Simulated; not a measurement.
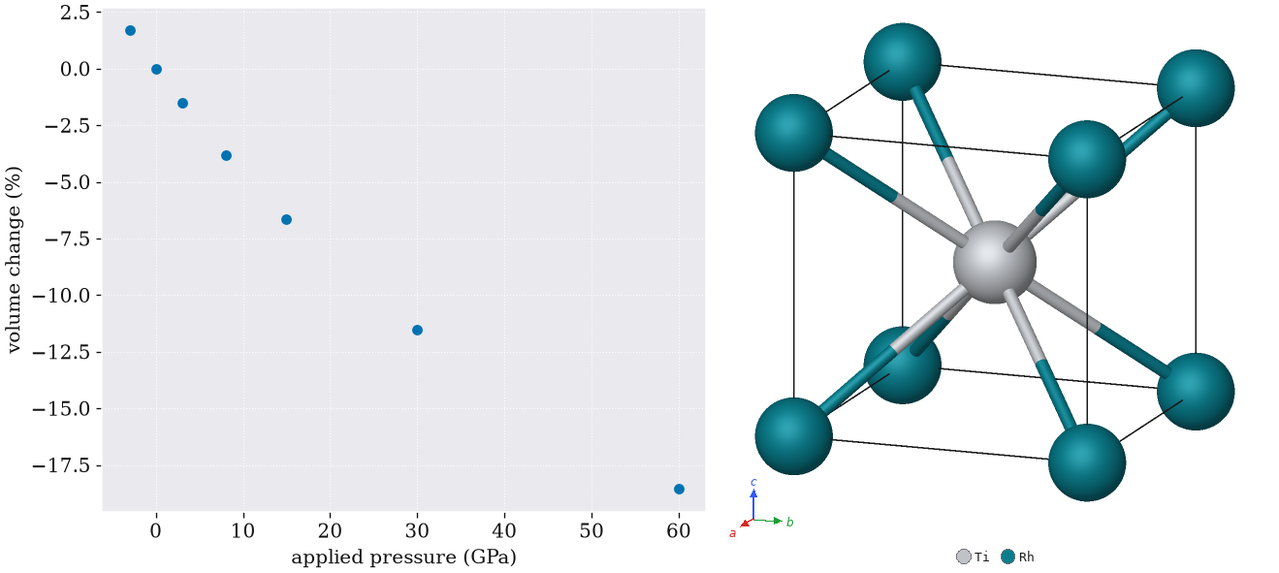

The plot gives the computed volume change against applied pressure for TiRh, space group Pm-3m (No. 221). The conventional cell is drawn beside the plot.

Structure:
```
Ti Rh
1.0
     3.10970    0.00000    0.00000
     0.00000    3.10970    0.00000
     0.00000    0.00000    3.10970
Ti Rh
1 1
Direct
  0.50000 0.50000 0.50000
  0.00000 0.00000 0.00000
```

How it was computed, with an electronic-structure code: volume, enthalpy and cell of a crystal along a series of hydrostatic pressures at zero temperature, keeping its symmetry; changes are against the given cell; the k mesh follows the cell and the gap; plane waves with PAW datasets, Γ-centred k mesh; energies extrapolated to zero smearing. Level: PBE, no spin polarisation.

```tsv
setting	value
wave cutoff	420 eV
occupations	Gaussian
k mesh at zero pressure	14×14×14
smearing width at zero pressure	0.1 eV
```

From this curve and the settings, what does the calculation give for the change of a and enthalpy change at the same points?

The change of a falls from 0.56 % at applied pressure −3 GPa to −6.61 % at 60 GPa. The enthalpy change rises from −0.28 eV/atom at applied pressure −3 GPa to 5.02 eV/atom at 60 GPa.

```json
{"applied pressure (GPa)": "-3", "change of a (%)": "0.56", "enthalpy change (eV/atom)": "-0.28"}
{"applied pressure (GPa)": "0", "change of a (%)": "0.00", "enthalpy change (eV/atom)": "0.00"}
{"applied pressure (GPa)": "3", "change of a (%)": "-0.51", "enthalpy change (eV/atom)": "0.28"}
{"applied pressure (GPa)": "8", "change of a (%)": "-1.30", "enthalpy change (eV/atom)": "0.74"}
{"applied pressure (GPa)": "15", "change of a (%)": "-2.27", "enthalpy change (eV/atom)": "1.36"}
{"applied pressure (GPa)": "30", "change of a (%)": "-4.00", "enthalpy change (eV/atom)": "2.64"}
{"applied pressure (GPa)": "60", "change of a (%)": "-6.61", "enthalpy change (eV/atom)": "5.02"}
```

Run times: 7 timed runs behind this (inputs of 2 atoms) took 8.9 to 19 s of wall time each (median 17 s), on 1 to 2 threads of Arm Neoverse V1 (where recorded). For example: PBE cell relaxation, 8.9 s on 2 threads. Some hosts were shared with other jobs. The program was a development build.
